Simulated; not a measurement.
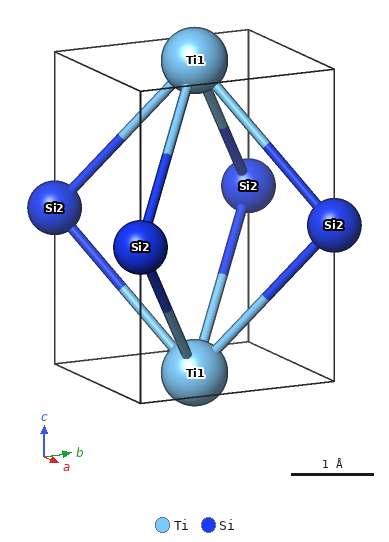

Figure 1. The structure as given in the input (ball-and-stick view of the cell of the calculation, seen slightly off an axis; atoms are numbered from 1 in the order of the input). An atom can appear more than once, as a periodic image.

# Two runs on TiSi

System: TiSi (Cmmm, 2 atoms in the cell).
Method of the first run: DFT r2SCAN, scalar-relativistic, plane waves, PAW, no spin polarisation.

The structure derives from a Materials Project entry. Text and figures count atoms from 1; the logs count them from 0 in places.

## Input, the first run
```yaml
crystal:
  lattice:
    - [1.816178, -2.117624, 0.0]
    - [1.816178, 2.117624, 0.0]
    - [0.0, 0.0, 3.91805202]
  atoms:
    - { symbol: Ti, position: [0.5, 0.5, 0.0] }
    - { symbol: Si, position: [0.0, 0.0, 0.5] }
basis:
  ecutwfc: 500
kpoints:
  mp_grid: { grid: [18, 18, 12] }
hamiltonian:
  xc: r2scan
scf:
  occupations: { method: gaussian, width: 0.15 }
output:
  forces: true
  stress: true
  eigenvalues: true
  write_density: true
  write_potential: true
  elf: true
  volumetric_format: npy
```

Command:
```bash
dft run input.yaml --threads 1 --pin off --max-ram 2560MiB --backend cpu --events-out ev --progress --plain --runs-dir out
```

Hardware: 1 thread of Arm Neoverse V1, 24 GiB of memory available, shared host.

## Output, shortened to warnings, some set-up lines, iterations and results (the first run)
```
Basis set: ecut = 500 eV, 759 PW (Γ), exchange–correlation on 96×96×120 points (64 copies of the dense FFT grid, shifted against one another)
Symmetry: 8 space group operations
k-points: 637 of 3888
Initial density: superposition of atomic densities (neutral atoms: chi_scale 0, normalization atom), corrected by the library's trained network
[...]
SCF iter   1: F=—  HF=-3144.449520 eV  |F-HF|=—  |Δ(HF+E_count)|=         —  Δρ=1.44e-2  dr2=6.35e-2  dr2_τ=2.02e-2  ethr=1.77e-3  ⟨swp⟩=5.0  Hψ=42603  notcnv=0
SCF iter   2: F=—  HF=-3144.483626 eV  |F-HF|=—  |Δ(HF+E_count)|=   3.41e-2  Δρ=4.46e-3  dr2=3.58e-3  dr2_τ=9.32e-4  ethr=3.97e-4  ⟨swp⟩=3.0  Hψ=19782  notcnv=0  defer=1
SCF iter   3: F=—  HF=-3144.484419 eV  |F-HF|=—  |Δ(HF+E_count)|=   7.94e-4  Δρ=2.04e-3  dr2=6.90e-4  dr2_τ=5.38e-5  ethr=2.23e-5  ⟨swp⟩=2.0  Hψ=11264  notcnv=0  defer=1
SCF iter   4: F=—  HF=-3144.484925 eV  |F-HF|=—  |Δ(HF+E_count)|=   5.05e-4  Δρ=7.62e-4  dr2=2.92e-4  dr2_τ=1.26e-5  ethr=4.31e-6  ⟨swp⟩=2.6  Hψ=12227  notcnv=0  defer=1
SCF iter   5: F=—  HF=-3144.484888 eV  |F-HF|=—  |Δ(HF+E_count)|=   3.65e-5  Δρ=1.35e-4  dr2=2.40e-6  dr2_τ=2.68e-7  ethr=1.82e-6  ⟨swp⟩=2.1  Hψ=9446  notcnv=0  defer=1
SCF iter   6: F=—  HF=-3144.484889 eV  |F-HF|=—  |Δ(HF+E_count)|=   5.60e-7  Δρ=1.79e-5  dr2=4.41e-8  dr2_τ=2.94e-9  ethr=6.25e-10  ⟨swp⟩=5.9  Hψ=44052  notcnv=0
SCF iter   7: F=-3144.484889 eV  HF=-3144.484889 eV  |F-HF|=1.06e-9  |Δ(HF+E_count)|=   1.70e-8  Δρ=3.25e-6  dr2=1.24e-9  dr2_τ=4.36e-11  ethr=2.76e-10  ⟨swp⟩=5.0  Hψ=40979  …
SCF 1 converged in 7 iterations: F = -3144.484889 eV  dr2 = 1.24e-9
SCF converged after 7 iterations
Free energy (F): -3144.484889 eV
Harris-Foulkes:  -3144.484889 eV  (|F-HF|=1.06e-9)
Internal energy: -3144.473679 eV  (E = F + TS)
E sigma→0 (E₀):  -3144.479284 eV
Entropy (-TS):   -0.011210 eV (-5.605 meV/atom)
Fermi energy:    13.000600 eV
--- Per-component energies (eV) ---
  E_band       = -149.756384
  E_kinetic    = 315.424787
  E_local      = -977.068637  (includes V_loc(G=0)·N_el)
  E_nonlocal   = 32.064767
  E_hartree    = 418.358635
  E_xc         = -145.784273
  E_vxc        = -184.868984  (∫ρ·V_xc dr)
  E_paw        = -1576.575281  (= ΣΔE_a)
  E_vpaw       = -183.325246  (= ΣTr[D̂ρ^β])
  E_aug_tail   = 0.000099  (compensation charges beyond the density's cutoff)
  E_vtau       = 11.298968  (kinetic-family band-sum trace: ∫τ·v_τ [+ j·A + Jᵃ·Aᵃ] dr)
  E_ewald      = -1210.563885
  E_core_change = -0.329890  (= ΣΔE_core)
  E_smearing   = -0.011210  (= −TS)
  E_closure    = -0.000000  (closes the sum)
  Σ components = -3144.484889   (vs F -3144.484889, Δ=0.00e0)
--- Forces (eV/Å), atoms counted from 1 ---
  atom   1  Ti    -0.00000000     0.00000000     0.00000000
  atom   2  Si    -0.00000000     0.00000000     0.00000000
  max |Σ_I F_I| component: 6.41e-30 eV/Å
--- Stress (GPa, compression-positive) ---
       -4.532256      -0.000000       0.000000
       -0.000000      -5.200979      -0.000000
        0.000000      -0.000000      -8.655339
  P = ⅓ Tr σ = -6.1295 GPa (-61.295 kbar)
```

The second run used a changed input.

## The two runs side by side

| quantity | the first run | the second run |
| --- | --- | --- |
| outcome | converged | converged |
| free energy per atom (eV) | −1572.2424 | −1572.2519 |
| energy per atom, smearing taken to zero (eV) | −1572.2396 | −1572.2491 |
| gap on the mesh (eV) | 0.00 | 0.00 |
| pressure (GPa) | −6.13 | −4.09 |
| volume per atom (Å³) | 15.07 | 14.85 |
| largest force (eV/Å) | 0.000 | 0.000 |
| SCF iterations | 7 | 7 |
| irreducible k-points | 637 | 637 |
| plane waves at Γ | 759 | 747 |
| wall time (shared host) | 50 s | 49 s |

Which change of the input explains these differences?

The change (lines with − go, lines with + come):
```diff
-    - [0.0, 0.0, 3.91805202]
+    - [0.0, 0.0, 3.86099301]
```

With the same functional and potentials, the second run lies 9.5 meV per atom lower. The pressure goes from −6.13 to −4.09 GPa. The volume per atom goes from 15.07 to 14.85 Å³. The number of SCF iterations is the same. The plane waves at Γ go from 759 to 747.

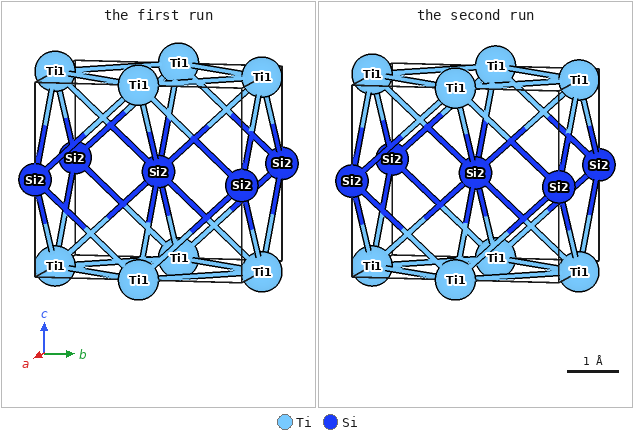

Figure 2. The two input geometries at one scale (ball-and-stick view of the cell 2 times as large as that of the calculation, set on its symmetry axes, seen slightly off an axis). The atoms keep their places relative to the cell (all moves are under 0.005 Å). The volume changes by −1.5 %, with a stays at 3.632 Å, b stays at 4.235 Å, c 3.918 → 3.861 Å (−1.5 %). Among the contacts that change: Ti1–Si2 2.671 → 2.651 Å.

## Output, shortened to warnings, some set-up lines, iterations and results (the second run)
```
Basis set: ecut = 500 eV, 747 PW (Γ), exchange–correlation on 96×96×120 points (64 copies of the dense FFT grid, shifted against one another)
Symmetry: 8 space group operations
k-points: 637 of 3888
Initial density: superposition of atomic densities (neutral atoms: chi_scale 0, normalization atom), corrected by the library's trained network
[...]
SCF iter   1: F=—  HF=-3144.466485 eV  |F-HF|=—  |Δ(HF+E_count)|=         —  Δρ=1.40e-2  dr2=5.72e-2  dr2_τ=2.09e-2  ethr=1.77e-3  ⟨swp⟩=5.0  Hψ=42658  notcnv=0
SCF iter   2: F=—  HF=-3144.502727 eV  |F-HF|=—  |Δ(HF+E_count)|=   3.62e-2  Δρ=4.40e-3  dr2=3.54e-3  dr2_τ=8.43e-4  ethr=3.58e-4  ⟨swp⟩=3.0  Hψ=19791  notcnv=0  defer=1
SCF iter   3: F=—  HF=-3144.503422 eV  |F-HF|=—  |Δ(HF+E_count)|=   6.96e-4  Δρ=2.00e-3  dr2=6.74e-4  dr2_τ=4.91e-5  ethr=2.21e-5  ⟨swp⟩=2.1  Hψ=10530  notcnv=0  defer=1
SCF iter   4: F=—  HF=-3144.503883 eV  |F-HF|=—  |Δ(HF+E_count)|=   4.61e-4  Δρ=7.63e-4  dr2=2.74e-4  dr2_τ=1.29e-5  ethr=4.21e-6  ⟨swp⟩=2.5  Hψ=12067  notcnv=0  defer=1
SCF iter   5: F=—  HF=-3144.503850 eV  |F-HF|=—  |Δ(HF+E_count)|=   3.28e-5  Δρ=1.31e-4  dr2=2.13e-6  dr2_τ=2.46e-7  ethr=1.71e-6  ⟨swp⟩=2.1  Hψ=9418  notcnv=0  defer=1
SCF iter   6: F=—  HF=-3144.503851 eV  |F-HF|=—  |Δ(HF+E_count)|=   5.51e-7  Δρ=1.71e-5  dr2=4.19e-8  dr2_τ=2.76e-9  ethr=6.25e-10  ⟨swp⟩=5.9  Hψ=44651  notcnv=0
SCF iter   7: F=-3144.503851 eV  HF=-3144.503851 eV  |F-HF|=1.31e-9  |Δ(HF+E_count)|=   1.44e-8  Δρ=3.47e-6  dr2=1.41e-9  dr2_τ=4.94e-11  ethr=2.62e-10  ⟨swp⟩=4.8  Hψ=38225  …
SCF 1 converged in 7 iterations: F = -3144.503851 eV  dr2 = 1.41e-9
SCF converged after 7 iterations
Free energy (F): -3144.503851 eV
Harris-Foulkes:  -3144.503851 eV  (|F-HF|=1.31e-9)
Internal energy: -3144.492669 eV  (E = F + TS)
E sigma→0 (E₀):  -3144.498260 eV
Entropy (-TS):   -0.011182 eV (-5.591 meV/atom)
Fermi energy:    13.209832 eV
--- Per-component energies (eV) ---
  E_band       = -146.336101
  E_kinetic    = 316.130235
  E_local      = -966.175868  (includes V_loc(G=0)·N_el)
  E_nonlocal   = 32.134180
  E_hartree    = 414.472152
  E_xc         = -146.063800
  E_vxc        = -185.264991  (∫ρ·V_xc dr)
  E_paw        = -1576.643159  (= ΣΔE_a)
  E_vpaw       = -183.416726  (= ΣTr[D̂ρ^β])
  E_aug_tail   = 0.000097  (compensation charges beyond the density's cutoff)
  E_vtau       = 11.312204  (kinetic-family band-sum trace: ∫τ·v_τ [+ j·A + Jᵃ·Aᵃ] dr)
  E_ewald      = -1218.016614
  E_core_change = -0.329890  (= ΣΔE_core)
  E_smearing   = -0.011182  (= −TS)
  E_closure    = 0.000000  (closes the sum)
  Σ components = -3144.503851   (vs F -3144.503851, Δ=0.00e0)
--- Forces (eV/Å), atoms counted from 1 ---
  atom   1  Ti     0.00000000     0.00000000    -0.00000000
  atom   2  Si     0.00000000     0.00000000     0.00000000
  max |Σ_I F_I| component: 1.30e-29 eV/Å
--- Stress (GPa, compression-positive) ---
       -3.158390      -0.000000       0.000000
       -0.000000      -3.990758      -0.000000
        0.000000      -0.000000      -5.131606
  P = ⅓ Tr σ = -4.0936 GPa (-40.936 kbar)
```
